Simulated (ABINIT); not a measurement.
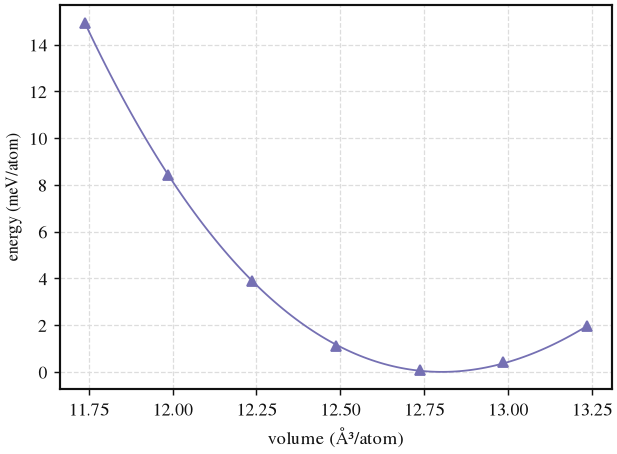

The picture above shows the energy against volume for NaF, space group Fm-3m (No. 225).

The given structure:
```
CELL_PARAMETERS angstrom
0.00000 2.32000 2.32000
2.32000 0.00000 2.32000
2.32000 2.32000 0.00000
ATOMIC_POSITIONS crystal
Na 0.00000 0.00000 0.00000
F 0.50000 0.50000 0.50000
```

Method: plane-wave DFT, no spin polarisation; energies at scaled volumes of the given cell, shape and fractions fixed, counted from the fit's minimum, third-order Birch-Murnaghan fit (ABINIT 10.8.3). Level: PBE with D4.

| setting | value |
| --- | --- |
| k mesh | 10×10×10 |
| occupations | Fermi–Dirac |
| smearing width | 0.05 eV |
| potentials | unnamed-code PAW PBE default generated set, frozen core |
| wave cutoff | 435.4 eV |
| program settings | ecut fine grid 870.764 eV |

This calculation gives: equilibrium volume 12.80 Å³/atom and bulk modulus 45.8 GPa.

Now the level changes from PBE with D4 to PBE with D3(BJ). Predict the effect.

The equilibrium volume falls from 12.80 to 12.40 Å³/atom (−3.1 %) and the bulk modulus rises from 45.8 to 49.8 GPa (+8.7 %).

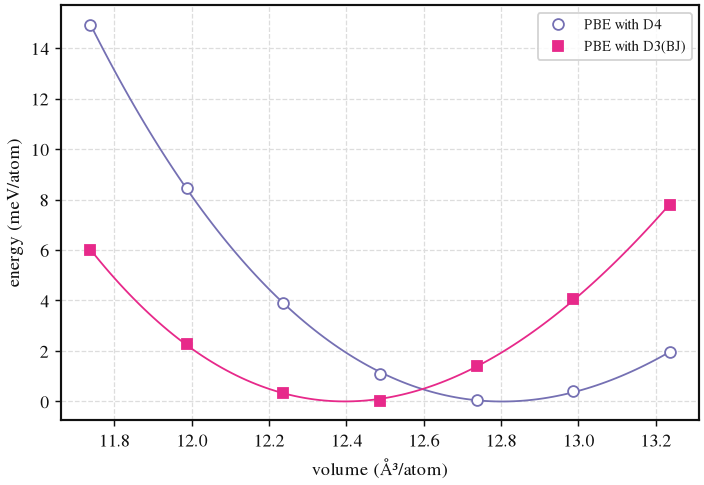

The two results together.

For both, limits of the calculation: pressures at fixed basis lie under the slope of the energies.

V0 and the bulk modulus come from third-order Birch–Murnaghan fits.

Wall-clock times with 2 atoms in the input: PBE+D3(BJ) equation of state, 2.3 min; PBE+D4 equation of state, 2.4 min. They ran on one thread of Arm Neoverse V2. The times give a sense of scale, and aren't a controlled comparison. The hosts were shared, so the times are rough.
